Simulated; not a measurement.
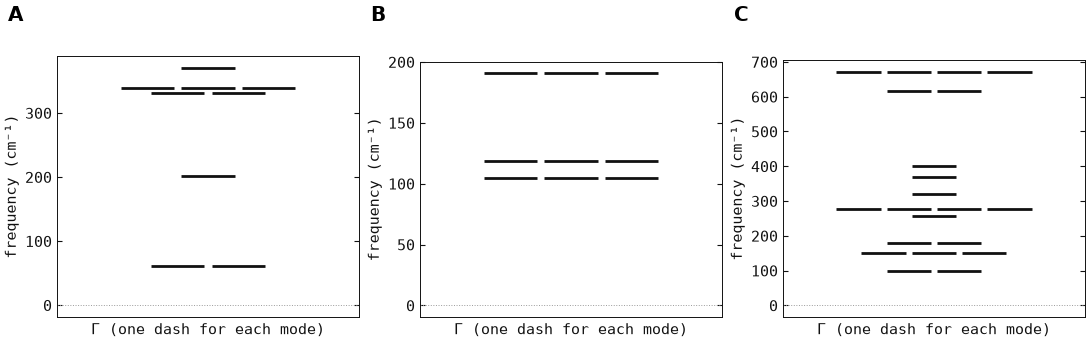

Each panel shows the zone-centre optical phonon frequencies (the three acoustic modes are left out) for one of these solids: InGaP₂, R3m (No. 160), 21.7 Å³/atom; InPt₃, Pm-3m (No. 221), 15.6 Å³/atom; Ti₂AlC, P6_3/mmc (No. 194), 13.3 Å³/atom.

Method: harmonic phonon frequencies at the zone centre with atoms at rest in the given cell, without the long-range term of polar modes, the three translations left out, imaginary frequencies are negative; plane waves with PAW datasets, Γ-centred k mesh. Level: LDA, no spin polarisation.

Which panel belongs to which solid?

Answer. A is InGaP₂ (modes from 61.0 to 370.2 cm⁻¹); B is InPt₃ (modes from 104.8 to 190.7 cm⁻¹); C is Ti₂AlC (modes from 98.3 to 671.7 cm⁻¹).

For InGaP₂, limits of the calculation: response not fully shown to be converged on the k mesh.

For InPt₃, limits of the calculation: metal sensitive to the k mesh.

For Ti₂AlC, limits of the calculation: metal sensitive to the k mesh.

Cost: 3 timed runs behind this (LDA phonon) needed 1.9 to 6 min of wall time each, on 1 to 2 threads of AMD EPYC 9R45 (Zen 5) or Intel Xeon Platinum 8375C (Ice Lake). The hosts were shared with other jobs. The program was a development build.
